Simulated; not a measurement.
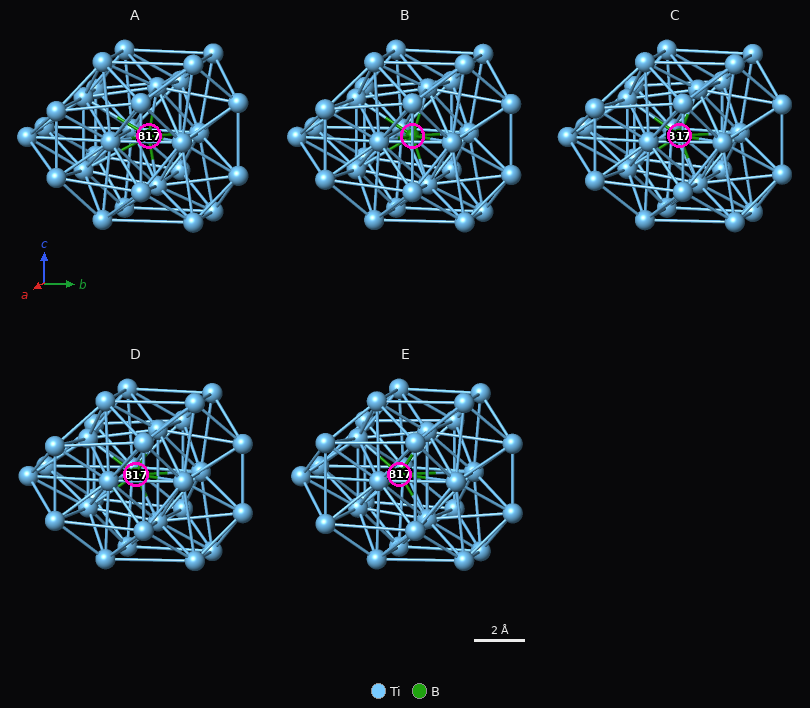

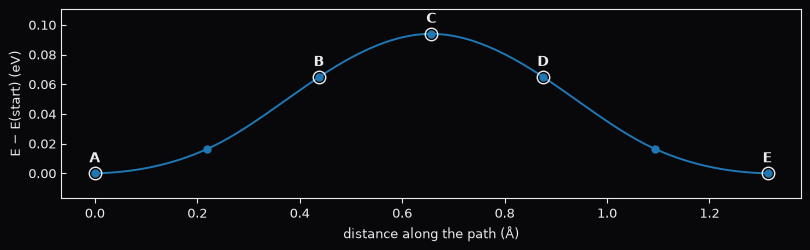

A search for the minimum-energy path of a defect cell of composition Ti$_{16}$B (17 atoms in the cell) by the nudged elastic band. Images are numbered from 0 (start) to 6 (end). Frames A to E are images 0, 2, 3, 4, 6. Style: ball-and-stick. Shown: the atoms within 4.6 Å of the middle of the path, slightly off an axis. The moving atom is ringed, with any periodic copies. Bonds to atoms that aren't drawn are left out.

Level of theory: DFT PBE, scalar-relativistic, plane waves, PAW. Run with plane-wave cutoff 420 eV; k-point mesh 4 × 4 × 4; Gaussian smearing 0.1 eV; 5 movable images; climbing image.

Describe the mechanism and the energy profile.

The two ends have the same energy, and the highest point, image 3, lies 0.094 eV above the start. The B atom travels furthest, 0.80 Å from end to end, along −b, on a straight line. At the highest image its nearest neighbour (Ti) is 2.09 Å away, against 2.06 Å at the start, and the surrounding atoms stand up to 0.07 Å off the mean of their end positions. The band converged in 3 iterations, with a climbing image at the top.

Limits of the set-up: the periodic images lie only 6.5 Å apart, so the values are limited by the cell's size.

Cost: 10 min on 4 threads of AMD EPYC 7R43 64-Core Processor (Zen 3) (shared host), peak memory 4.2 GiB.
